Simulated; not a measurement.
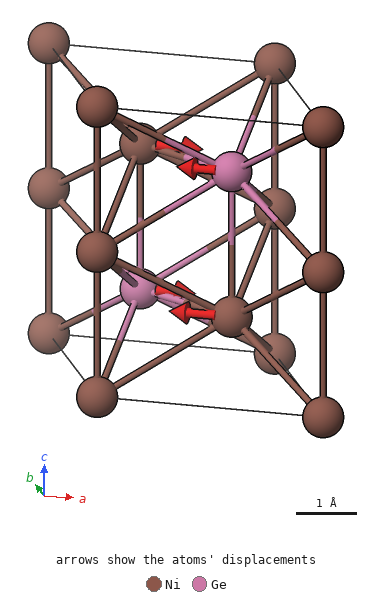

One vibrational mode of solid Ni2Ge at the zone centre. The red arrows give the relative displacements of the atoms. A ball-and-stick model of the cell of the calculation, seen from a free direction.

These are results of DFT PBE, scalar-relativistic, plane waves, PAW, not measurements.

Input file:
```yaml
crystal:
  lattice:
    - [4.0303046669, 0.0, 0.0]
    - [-2.0151523334, 3.4903462265, 0.0]
    - [0.0, 0.0, 5.1054706904]
  atoms:
    - { symbol: Ni, position: [0.6666666667, 0.3333333333, 0.25] }
    - { symbol: Ni, position: [0.3333333333, 0.6666666667, 0.75] }
    - { symbol: Ni, position: [0.0, 0.0, 0.0] }
    - { symbol: Ni, position: [0.0, 0.0, 0.5] }
    - { symbol: Ge, position: [0.6666666667, 0.3333333333, 0.75] }
    - { symbol: Ge, position: [0.3333333333, 0.6666666667, 0.25] }
basis:
  ecutwfc: 420
kpoints:
  mp_grid: { grid: [12, 12, 8] }
hamiltonian:
  xc: pbe
scf:
  occupations: { method: fermi_dirac, width: 0.15 }
output:
  eigenvalues: true
phonons:
  method: dfpt
  eigenvectors: true
  qmesh: [2, 2, 1]
  temperatures: { t_max: 1000, t_step: 100 }
  qpath:
    path:
      - [[0.0, 0.0, 0.0], [0.5, 0.0, 0.0], [0.33333333, 0.33333333, 0.0], [0.0, 0.0, 0.0], [0.0, 0.0, 0.5], [0.5, 0.0, 0.5], [0.33333333, 0.33333333, 0.5], [0.0, 0.0, 0.5]]
      - [[0.5, 0.0, 0.5], [0.5, 0.0, 0.0]]
      - [[0.33333333, 0.33333333, 0.5], [0.33333333, 0.33333333, 0.0]]
    npoints: 8
```

Launched with:
```bash
dft run input.yaml --threads 1 --pin off --max-ram 2560MiB --backend cpu --events-out ev --progress --plain --runs-dir out
```

The frequencies depend somewhat on the k-mesh and the smearing.

Describe the mode and give its frequency.

This is the E₂g mode (doubly degenerate; one member of the set is drawn) at 281 cm⁻¹, the highest optical level, Raman-active by symmetry. The Ni (2a) atoms stay at rest; atoms of one kind move against one another, with no net shift of any sublattice; the kinetic energy is shared as Ni 53 %, Ge 47 %.

The PBE phonon run behind this took 44 min of wall time on one thread of Intel Xeon 6975P-C (Granite Rapids), with a peak memory of 2.4 GiB. The host was shared, so the time is rough. The program was a development build.
